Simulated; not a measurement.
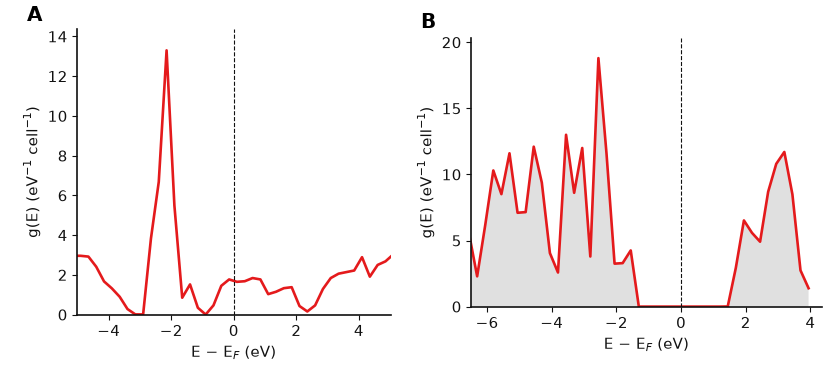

Two computed total densities of states (energies from the Fermi level, put mid-gap where there is a gap).

Match each plot to its system.
1. ScCuO₂, space group P6_3/mmc, 8 atoms in the cell; r2SCAN+U, the program
2. Li₄H₄Rh, space group I4/m (No. 87), 9 atoms in the cell; PBE, the program

A is 2 (Li₄H₄Rh: metal, 9 atoms in the cell); B is 1 (ScCuO₂: gap 3.0 eV, 8 atoms in the cell).

Time and hardware: of two timed runs behind this (inputs of 8 to 9 atoms), the shorter needed 51 s of wall time and the longer 87 s, on one thread (processor not recorded). The program was a development build.
